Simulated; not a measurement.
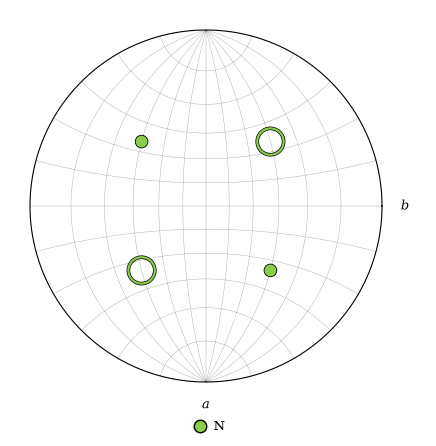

Crystal: FeN, the input geometry of an electronic-structure calculation (not necessarily at equilibrium). Directions from one iron atom at (0, 0, 0) to its bonded neighbours, in stereographic projection down c (filled: above the plane of the page or in it, open: below). Symmetry computed with spglib at a tolerance of 0.002 Å; standard conventional cell.

Neighbours are counted up to 2.39 Å for N.

```
Fe N
1.0
     4.30700    0.00000    0.00000
     0.00000    4.30700    0.00000
     0.00000    0.00000    4.30700
Fe N
4 4
Cartesian
  0.0000 0.0000 0.0000
  0.0000 2.1535 2.1535
  2.1535 0.0000 2.1535
  2.1535 2.1535 0.0000
  1.0768 1.0768 1.0768
  1.0768 3.2303 3.2303
  3.2303 1.0768 3.2303
  3.2303 3.2303 1.0768
```

> How many neighbours are there, and at what angles?

4: 4 N at 1.86 Å. Angles between bonds: 109° (6×).

> What is the site's symmetry in the crystal?

Point group -43m (Td), order 24: three −4 axes, four threefold axes, six mirror planes. In F-43m (No. 216) this is Wyckoff position 4a.

Cost: the calculation behind this (4 atoms in its input) took 33 s (wall time) on 2 threads (processor not recorded). The program was a development build.
